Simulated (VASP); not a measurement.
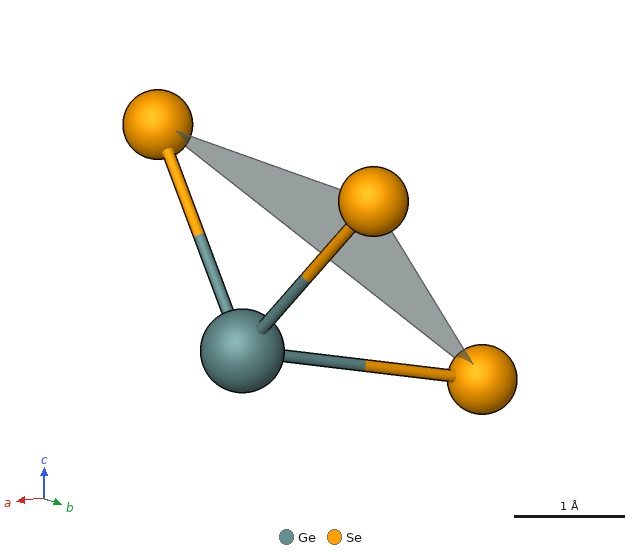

Coordination of Ge in GeSe (Pnma). The shape measure S (0 to 100) is the computed least-squares distance from an ideal polyhedron; S = 0 means ideal. Origin: the end point of a relaxation with VASP Kohn-Sham DFT of a periodic cell, PBE, VASP PAW PBE potentials, minimal in VASP 6.6.1.

Name the coordination polyhedron and say how regular it is.

Answer. GeSe3: a slightly distorted trigonal pyramid (coordination number 3, S = 0.15; next best trigonal plane, S = 9.3).

How long are the bonds?

Answer. 1 × Ge–Se 2.59 Å and 2 × Ge–Se 2.61 Å. The next neighbour, not counted, lies at 3.42 Å.

The PBE cell relaxation behind this (8 atoms in its input) took 12 min on one MPI rank of Intel Xeon Platinum 8488C (Sapphire Rapids). Command: `mpirun -np 1 vasp_std > vasp.out`. The host was shared, so the time is rough.
